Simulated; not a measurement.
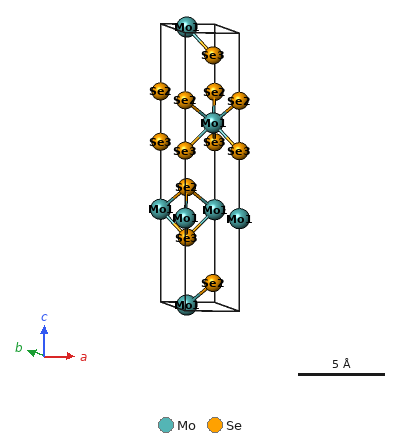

Fig. 1: The input geometry (ball-and-stick view of the cell 3 times as large as that of the calculation, set on its symmetry axes, seen slightly off an axis; atoms are numbered from 1 in the order of the input). Near neighbours in the crystal (not all of them lie inside the picture): Mo has 6 Se at 2.37 to 2.38 Å; Se has 3 Mo at 2.37 to 2.38 Å.

**Run report: MoSe2, single-point calculation**

MoSe2 (R3m, 3 atoms in the cell), computed with DFT PBEsol+D3(BJ), scalar-relativistic, plane waves, PAW, PAW set soft_1, no spin polarisation.

The structure derives from an entry of the Crystallography Open Database. Figures and captions count atoms from 1; the log counts them from 0 in places.

**The input**
```yaml
crystal:
  lattice:
    - [1.59145, 0.9188240859, 5.5389333333]
    - [-1.59145, 0.9188240859, 5.5389333333]
    - [0.0, -1.8376481718, 5.5389333333]
  atoms:
    - { symbol: Mo, position: [0.6668775896, 0.6668775896, 0.6668775896] }
    - { symbol: Se, position: [0.2428569433, 0.2428569433, 0.2428569433] }
    - { symbol: Se, position: [0.4240321338, 0.4240321338, 0.4240321338] }
basis:
  ecutwfc: 420
kpoints:
  mp_grid: { grid: [12, 12, 12] }
hamiltonian:
  xc: pbesol
  pseudopotentials: { kind: paw, paw: { folder: soft_1 } }
  dispersion: d3bj
scf:
  occupations: { method: gaussian, width: 0.05 }
output:
  forces: true
  stress: true
  eigenvalues: true
  write_density: true
  write_potential: true
  elf: true
  volumetric_format: npy
```

Hardware: 1 thread of Intel Xeon (Granite Rapids), 32 GiB of memory available, shared host.

Run as:
```bash
dft run input.yaml --threads 1 --pin off --max-ram 2048MiB --backend cpu --events-out ev --progress --plain --runs-dir out
```

**Log**
```
Warning: [file] the record states the generating functional pbe (its physics header spells it `PBE`), which answers neither for hamiltonian.xc's functional nor for the pbesol family's — results may be inconsistent (PPs are generated against a specific XC)
Warning: [file] the record states the generating functional pbe (its physics header spells it `PBE`), which answers neither for hamiltonian.xc's functional nor for the pbesol family's — results may be inconsistent (PPs are generated against a specific XC)
basis.fft_grid_basis auto: the FFT boxes are laid along the combinations [[1, -1, 0], [0, 1, 0], [0, -1, 1]] of the cell's own vectors, 3.183, 5.836 and 3.183 Å long. The dense box has 24×40×24 points. Along the cell's own vectors, as sized, it would have 40×40×40, 2.78 times as many. Of the 6 symmetry operations that the crystal satisfies within crystal.symmetry.tolerance (time reversal apart; of a slab, those that keep its plane) the dense box along the cell's own vectors carries 6, and the one as laid loses 4 of those. basis.fft_grid_basis: typed keeps the cell's own vectors: state it where this run's energies or levels are differenced outside the engine with another run's, or held beside a run that keeps those vectors. Those combinations have planes normal to reciprocal vector 3, as the cell's own vectors have. Each planar average written beside output.write_density, output.write_potential has a row for each plane of the box: 24. The volumetric files lie along those combinations, not along the cell's own vectors: a cube or XSF file states them, and fields.json those of NumPy files.
Engine: dft, x86_64-unknown-linux-gnu
Pseudopotentials: kind: paw
Pseudopotential: Mo, paw, valence charge 14, recommended cutoff 420 eV (normal), [file]
Pseudopotential: Se, paw, valence charge 16, recommended cutoff 420 eV (normal), [file]
Functional definition: PBEsol
  exchange = pbesol_x
  correlation = pbesol_c
Crystal: 3 atoms, lattice volume = 48.596 Å³
Basis set: ecut = 420 eV, 961 PW (Γ), FFT grids on a1−a2, a2, −a2+a3, exchange–correlation on 48×80×48 points (8 copies of the dense FFT grid, shifted against one another)
Bands: 28, of which v1, the nominal top of the filled ones, is band 23 counted from 1 (22 counted from 0)
Symmetry: 6 space group operations
Space group: R3m (ITA 160), of the structure as read, at distance tolerance 3.6e-5 Å
k-points: 189 of 1728 (time reversal used)
Non-local potential: Mo, projectors of the file, l = 0: 3, l = 1: 2, l = 2: 2, l = 3: 1
Non-local potential: Se, projectors of the file, l = 0: 2, l = 1: 2, l = 2: 3, l = 3: 1
PAW form: soft (Blöchl's): semilocal exchange-correlation on the pseudo side does not see the compensation charge
PAW frozen core: Mo, regenerated for the run's functional, and the local potential with it (the file was generated under x = pbe(κ = 0.804, μ = 0.2195149727645171), c = pbe(β = 0.06672455060314922))
PAW frozen core: Se, regenerated for the run's functional, and the local potential with it (the file was generated under x = pbe(κ = 0.804, μ = 0.2195149727645171), c = pbe(β = 0.06672455060314922))
PAW one-centre angular grid: Mo, 590 points (default); XC on 64 Gauss nodes
PAW one-centre angular grid: Se, 590 points (default); XC on 64 Gauss nodes
Initial density: superposition of atomic densities (chi_scale 0.1, normalization cell, long waves kept (reshape's long-wave potential 0.03 eV rms))
Initial wavefunctions: pseudopotential atomic-orbital guess
Functional: x = pbesol(κ = 0.804, μ = 0.12345679012345678), c = pbesol(β = 0.046)
SCF iter   1: F=—  HF=-15749.369469 eV  |F-HF|=—  |Δ(HF+E_count)|=         —  Δρ=4.80e-2  dr2=2.75e0  ethr=3.10e-3  ⟨swp⟩=5.9  Hψ=21447  notcnv=0
preconditioner: auto → Kerker (q_TF=auto, 2.703 Å⁻¹)  [metal: Δε(μ)=0.019 eV  Ē_g=9.860 eV  σ=0.050 eV  W_gap=0.21  n_scr=16 (ndim 8)  ℏωp=22.6 eV  f_vac=0.000  D(μ)=1.44/eV (n_scr^D=10)]
SCF iter   2: F=—  HF=-15749.027900 eV  |F-HF|=—  |Δ(HF+E_count)|=   3.42e-1  Δρ=3.16e-2  dr2=1.38e0  ethr=3.10e-3  ⟨swp⟩=2.0  Hψ=7567  notcnv=0  defer=174
SCF iter   3: F=—  HF=-15748.684997 eV  |F-HF|=—  |Δ(HF+E_count)|=   3.43e-1  Δρ=7.69e-3  dr2=6.77e-2  ethr=2.99e-3  ⟨swp⟩=2.1  Hψ=7233  notcnv=0  defer=174
SCF iter   4: F=—  HF=-15748.674135 eV  |F-HF|=—  |Δ(HF+E_count)|=   1.09e-2  Δρ=2.25e-3  dr2=3.18e-3  ethr=1.47e-4  ⟨swp⟩=2.0  Hψ=7430  notcnv=0  defer=186
SCF iter   5: F=—  HF=-15748.673894 eV  |F-HF|=—  |Δ(HF+E_count)|=   2.41e-4  Δρ=9.19e-4  dr2=3.43e-4  ethr=6.91e-6  ⟨swp⟩=2.0  Hψ=7823  notcnv=0  defer=186
SCF iter   6: F=—  HF=-15748.673974 eV  |F-HF|=—  |Δ(HF+E_count)|=   8.01e-5  Δρ=3.21e-4  dr2=5.31e-5  ethr=7.45e-7  ⟨swp⟩=2.0  Hψ=9252  notcnv=0  defer=186
SCF iter   7: F=—  HF=-15748.673952 eV  |F-HF|=—  |Δ(HF+E_count)|=   2.29e-5  Δρ=1.05e-4  dr2=5.85e-6  ethr=1.15e-7  ⟨swp⟩=2.0  Hψ=9310  notcnv=0  defer=186
SCF iter   8: F=—  HF=-15748.673952 eV  |F-HF|=—  |Δ(HF+E_count)|=   6.93e-7  Δρ=6.22e-5  dr2=2.02e-6  ethr=1.27e-8  ⟨swp⟩=2.0  Hψ=9257  notcnv=0  defer=186
SCF iter   9: F=—  HF=-15748.673953 eV  |F-HF|=—  |Δ(HF+E_count)|=   5.11e-7  Δρ=1.64e-5  dr2=1.03e-7  ethr=4.39e-9  ⟨swp⟩=2.0  Hψ=6433  notcnv=0  defer=186
SCF iter  10: F=-15748.673953 eV  HF=-15748.673953 eV  |F-HF|=2.94e-9  |Δ(HF+E_count)|=   3.97e-8  Δρ=4.52e-6  dr2=8.41e-9  ethr=2.17e-10  ⟨swp⟩=13.9  Hψ=35751  notcnv=0
SCF 1 converged in 10 iterations: F = -15748.673953 eV  dr2 = 8.41e-9
  greatest PAW one-centre occupation: 1.000 electrons in one spin orbital (limit 2), on the Se atom at site 1 (counted from 0), in its partial waves of l = 2
```

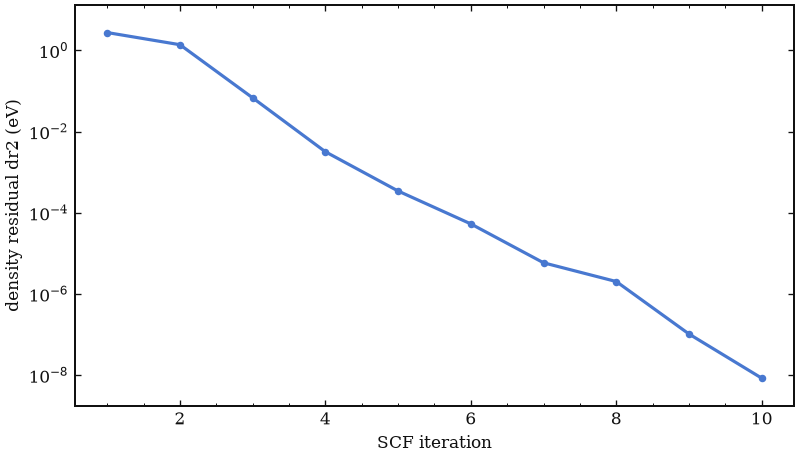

Fig. 2: Convergence of the self-consistent field: density residual dr2 against the SCF iteration. The residual falls at every step.

```
SCF converged after 10 iterations
Free energy (F): -15748.673953 eV
Harris-Foulkes:  -15748.673953 eV  (|F-HF|=2.94e-9)
Internal energy: -15748.673549 eV  (E = F + TS)
E sigma→0 (E₀):  -15748.673751 eV
Entropy (-TS):   -0.000404 eV (-0.135 meV/atom)
Fermi energy:    17.056369 eV
--- Per-component energies (eV) ---
  E_band       = -657.253778
  E_kinetic    = 662.096315
  E_local      = -5433.302357  (includes V_loc(G=0)·N_el)
  E_nonlocal   = -554.606449
  E_hartree    = 2808.370369
  E_xc         = -351.815197
  E_vxc        = -409.707888  (∫ρ·V_xc dr)
  E_paw        = -7326.916049  (= ΣΔE_a)
  E_vpaw       = -538.473015  (= ΣTr[D̂ρ^β])
  E_aug_tail   = -0.000695  (compensation charges beyond the density's cutoff)
  E_ewald      = -5553.123180
  E_disp       = -1.602510  (pairwise vdW)
  E_core_change = 2.226204  (= ΣΔE_core)
  E_smearing   = -0.000404  (= −TS)
  E_closure    = -0.000000  (closes the sum)
  Σ components = -15748.673953   (vs F -15748.673953, Δ=0.00e0)
--- Forces (eV/Å), atoms counted from 1 ---
  atom   1  Mo     0.00000000     0.00000000     0.00719108
  atom   2  Se     0.00000000     0.00000000    -3.49972118
  atom   3  Se    -0.00000000    -0.00000000     3.49254160
  max |Σ_I F_I| component: 1.15e-5 eV/Å
--- Stress (GPa, compression-positive) ---
       23.142831       0.000000      -0.000000
        0.000000      23.142831      -0.000000
       -0.000000      -0.000000      43.134437
  P = ⅓ Tr σ = 29.8067 GPa (298.067 kbar)
--- Band table (eV; the first three rows and the last of 189) ---
  k-point 0: bands = ["-44.7964", "-31.8495", "-31.8495", "-31.8203", "-31.8203", "-31.8193", "-31.8193", "-31.8064", "-31.7835", "-31.7835", "-31.7665", "-19.1387", "-18.8629", "-18.8629", "-0.0792", "2.7121", "8.1082", "12.6510", "12.6510", "13.9255", "13.9255", "15.1207", "17.0967", "18.6954", "18.6954", "19.8894", "19.8894", "21.8260"]
  k-point 1: bands = ["-44.7937", "-31.8494", "-31.8490", "-31.8204", "-31.8200", "-31.8193", "-31.8192", "-31.8061", "-31.7836", "-31.7836", "-31.7662", "-19.1312", "-18.8936", "-18.8694", "0.0439", "2.7304", "8.2474", "12.4051", "12.7783", "13.6459", "13.7286", "15.1143", "16.8739", "18.7208", "18.8691", "19.3450", "19.7340", "22.4074"]
  k-point 2: bands = ["-44.7862", "-31.8493", "-31.8478", "-31.8207", "-31.8198", "-31.8192", "-31.8182", "-31.8055", "-31.7839", "-31.7837", "-31.7655", "-19.1109", "-18.9765", "-18.8873", "0.3977", "2.7852", "8.6100", "11.8250", "12.9590", "13.1322", "13.2781", "15.0526", "16.1064", "18.4104", "19.0951", "19.1919", "19.4970", "23.6007"]
  k-point 188: bands = ["-44.7964", "-31.8495", "-31.8495", "-31.8218", "-31.8218", "-31.8180", "-31.8180", "-31.8062", "-31.7833", "-31.7833", "-31.7666", "-19.1396", "-18.8629", "-18.8629", "0.7705", "1.2667", "10.4714", "12.3074", "12.5843", "12.5843", "14.0421", "14.0421", "17.2946", "19.0902", "19.0902", "19.3307", "19.3307", "21.7610"]
```

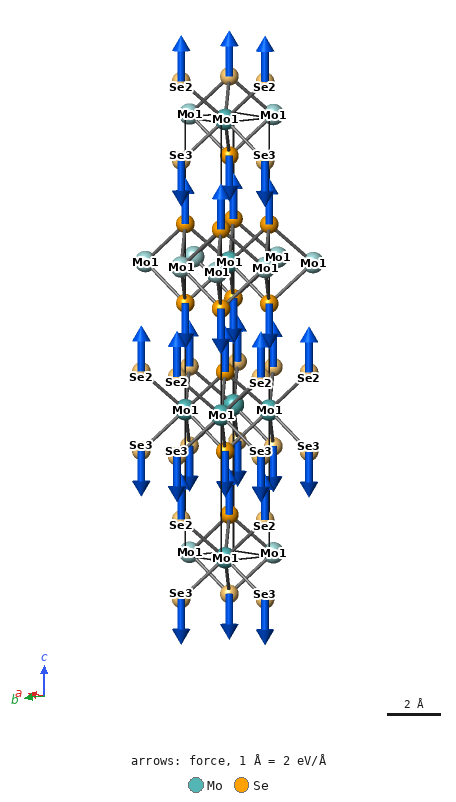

Fig. 3: Forces on the atoms as blue arrows (ball-and-stick view of the cell 3 times as large as that of the calculation, set on its symmetry axes, seen at an oblique angle; neighbours outside the cell are drawn fainter; atoms are numbered from 1 in the order of the input); the smallest are left out. The largest act on Se2 (3.50 eV/Å); Se3 (3.49 eV/Å). The geometry is not a stationary point of this energy.

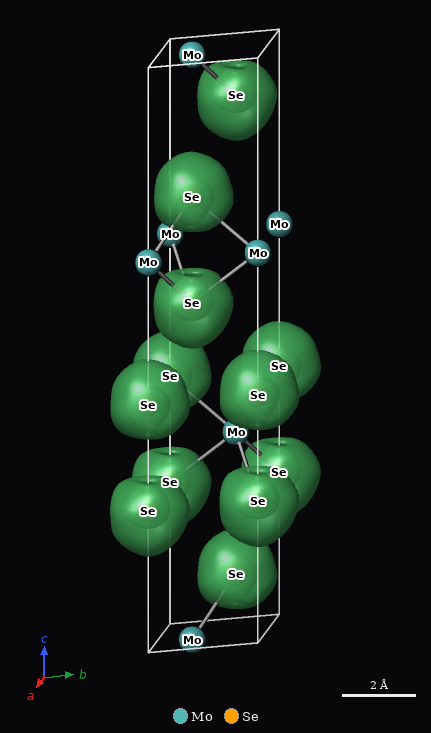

Fig. 4: Isosurface of the electron localisation function at 0.65 (green), seen slightly off an axis. Only the valence region is drawn (cores and ρ < 0.01 e/Å³ removed). Sticks mark near contacts. The outline is the cell set on symmetry axes. Profiles from the grid: Mo–Se (2.37 Å): the ELF is about 0.50 at the midpoint. In a PAW calculation such maps are meaningful between the atoms, not at the nuclei.

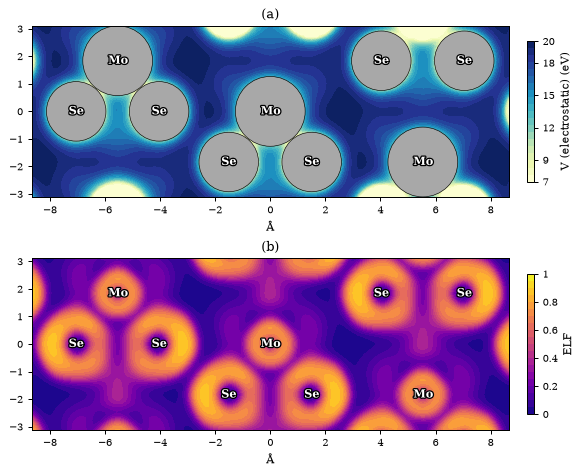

Fig. 5: (a) electrostatic potential energy of an electron; (b) ELF on the (110) plane of the conventional cell. Grey discs, where drawn, cover atomic cores. Mo–Se (2.38 Å): the ELF is about 0.45 at the midpoint. The strong features right at Mo lie inside the PAW spheres (semicore, d or f shells) and say nothing about bonding. Outside the cores the potential energy rises away from the atoms and is highest about 2.1 Å from the nearest atoms; outside the discs it spans about 13 eV, and its zero is arbitrary.

**Summary**

- outcome: converged
- space group (tolerance 0.01 Å): R3m (160)
- electrons treated: 46
- free energy: −15748.6740 eV
- Fermi energy: 17.056 eV
- gap on the k-point mesh: none (metallic)
- pressure: 29.81 GPa
- largest force (length of the vector): 3.500 eV/Å
- wall time: 25 s
- peak memory: 0.56 GiB

The program warns: the PAW datasets were made with another functional.
